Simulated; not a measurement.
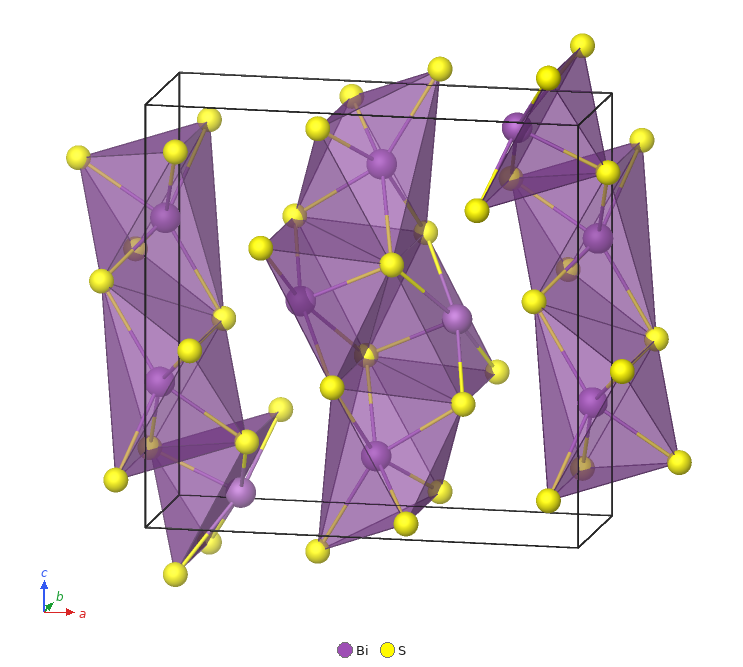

Polyhedral representation of a periodic structure, projected slightly off an axis. The edges of the conventional unit cell are marked. A few atoms beyond the faces are included.

Bi₂S₃, space group Pnma (No. 62), a = 11.355 Å, b = 3.986 Å, c = 11.078 Å, α = 90.00°, β = 90.00°, γ = 90.00°. Starting structure: a structure listed in the Materials Project. Earlier steps of the study may have refined or changed the cell and positions. It went into a calculation with the program.

This one geometry was computed with an electronic-structure code (DFT, plane waves, PAW) at five levels of theory: r2SCAN, PBE with spin-orbit coupling, PBE, HSE06 and PBE0.

Which level gives the highest pressure at this volume, and what does that say about its equilibrium volume?

Answer. Highest: PBE with spin-orbit coupling (2.6 GPa) and PBE (2.2 GPa), which points to the largest equilibrium volume. Lowest, with the smallest volume: HSE06 (-0.1 GPa) and PBE0 (-0.1 GPa). Levels within 0.5 GPa of each other can't be told apart.

How does the band gap change with the level of theory?

Answer. PBE with spin-orbit coupling: a gap of 0.94 eV, indirect; PBE: a gap of 1.37 eV, indirect; r2SCAN: a gap of 1.64 eV, indirect; HSE06: a gap of 1.98 eV, indirect; PBE0: a gap of 2.59 eV, indirect.

Collect the results in a table.

Answer.
| level | cutoff (eV) | k-mesh of the run's cell | gap (eV) | pressure (GPa) |
| --- | --- | --- | --- | --- |
| r2SCAN | 500 | 2×6×2 | 1.64 | 1.0 |
| PBE with spin-orbit coupling | 420 | 2×6×2 | 0.94 | 2.6 |
| PBE | 420 | 2×6×2 | 1.37 | 2.2 |
| HSE06 | 420 | 2×4×2 | 1.98 | -0.1 |
| PBE0 | 420 | 2×4×2 | 2.59 | -0.1 |

Gaps are taken on the k-mesh, the band path or extra points of each run.

Timing: 5 timed runs behind this (inputs of 20 atoms) took 4 s to 2.4 min of wall time each (median 18 s), on one NVIDIA H100 GPU, with 4 threads of AMD EPYC 7R13 (Zen 3). Of these: r2SCAN single point, 4 s; PBE band structure, 4.2 s; PBE0 single point, 2.1 min; HSE06 single point, 2.4 min. This isn't a like-for-like benchmark. The hosts were shared, so the times are rough. The program was a development build.
